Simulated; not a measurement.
**Mg7Te8 (charge −2): nudged elastic band (part 3 of 3)**

Continued. System: Mg7Te8 (defect cell, 15 atoms in the cell, total charge −2). Method: DFT PBE, scalar-relativistic, plane waves, PAW; cutoff 420 eV, 4×4×4 k-mesh, Gaussian smearing of 0.05 eV. The structure derives from an entry of the Crystallography Open Database. The run did not end well. It belongs to a series of runs on one base structure; here: band between the two ends.

Geometry of the input (Å; fractional positions):
```
-2.3046  3.9917  -7.4984
-2.3046  3.9917  7.4984
9.2184  0.0000  0.0000
Mg 0.3517  0.3325  0.1843
Mg 0.8265  0.8075  0.6587
Mg 0.3512  0.3321  0.6587
Mg 0.9002  0.4122  0.3283
Mg 0.4161  0.9281  0.3283
Mg 0.9158  0.4167  0.8325
Mg 0.4208  0.9229  0.8437
Te 0.1500  0.5195  0.1696
Te 0.6489  0.0184  0.1672
Te 0.1505  0.5200  0.6651
Te 0.6451  0.0146  0.6651
Te 0.7355  0.6172  0.3262
Te 0.2089  0.0907  0.3262
Te 0.7377  0.6091  0.8468
Te 0.2261  0.1068  0.8328
```

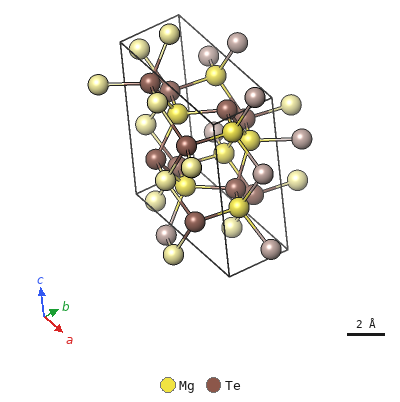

The input geometry (ball-and-stick view of the cell of the calculation, seen slightly off an axis; neighbours outside the cell are drawn fainter).

### What the run reported

- outcome: stopped at the time limit
- highest image above the start (band not converged): 8.273 eV
- highest image above the end: 8.273 eV
- hardware: 4 threads of Arm Neoverse V1, 24 GiB of memory available, shared host
- wall time: 18 min (CPU time 62 min)
- peak memory: 7.1 GiB

### Diagnosis

The run was cut off by its time limit, so the output is incomplete.
